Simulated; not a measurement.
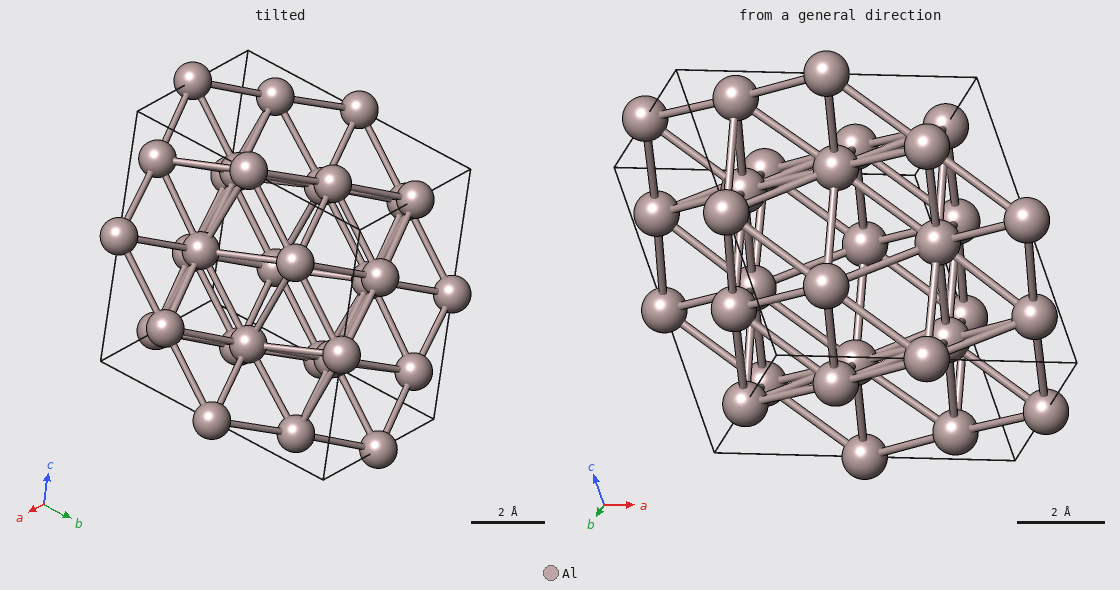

This ball-and-stick model is shown slightly off an axis and from a general direction. The parallelepiped is the supercell. The host is Al, in a cell of 16 sites, and the cell is neutral.

What defect is present?

Answer. An aluminium vacancy. Around the empty site lie twelve Al at about 2.9 Å.

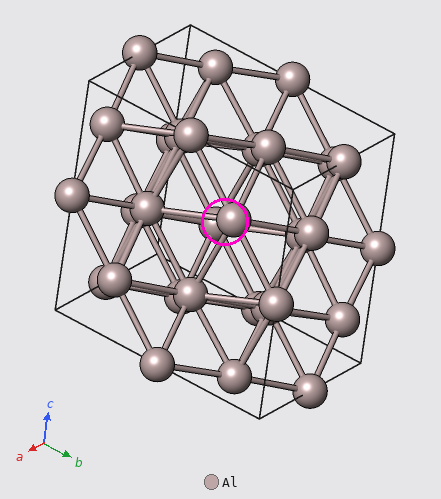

The same cell with a ring at the defect's site.

The atoms were relaxed in the host's cell with the program, DFT PBE, scalar-relativistic, plane waves, PAW.

Cost: the PBE relaxation behind this (15 atoms in its input) took 1.6 s of wall time on 4 threads of Arm Neoverse V1, with a peak memory of 0.35 GiB. The machine was shared with other jobs. The program was a development build.
